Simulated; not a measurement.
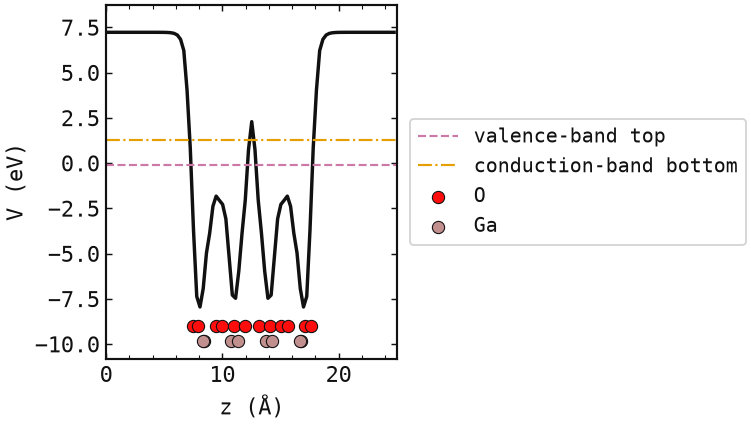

Plane-averaged electrostatic potential energy of an electron across the slab; circles at the bottom mark the heights of the atoms (positions after relaxation). System: a (001) slab cut from Ga₂O₃ (C2/m), ended by O planes, 20 atoms in the cell. Level of theory: DFT PBEsol, scalar-relativistic, plane waves, PAW, no spin polarisation, 9×5×1 k mesh, 420 eV cutoff, Gaussian smearing of 0.05 eV.

From the vacuum level at the right face the ionisation potential is 7.32 eV and the electron affinity 5.93 eV; the left face gives the same. The slab's gap, their difference before rounding, is 1.39 eV. The two vacuum levels agree, so the slab has no net dipole along its normal. The outermost atoms are 10.2 Å apart, which leaves 14.9 Å of vacuum in a cell 25.1 Å high.

The PBEsol relaxation behind this (20 atoms in its input) took 7.7 min of wall time on 2 threads of Intel Xeon 6975P-C (Granite Rapids), with a peak memory of 1.6 GiB. The host was shared with other jobs. The program was a development build.
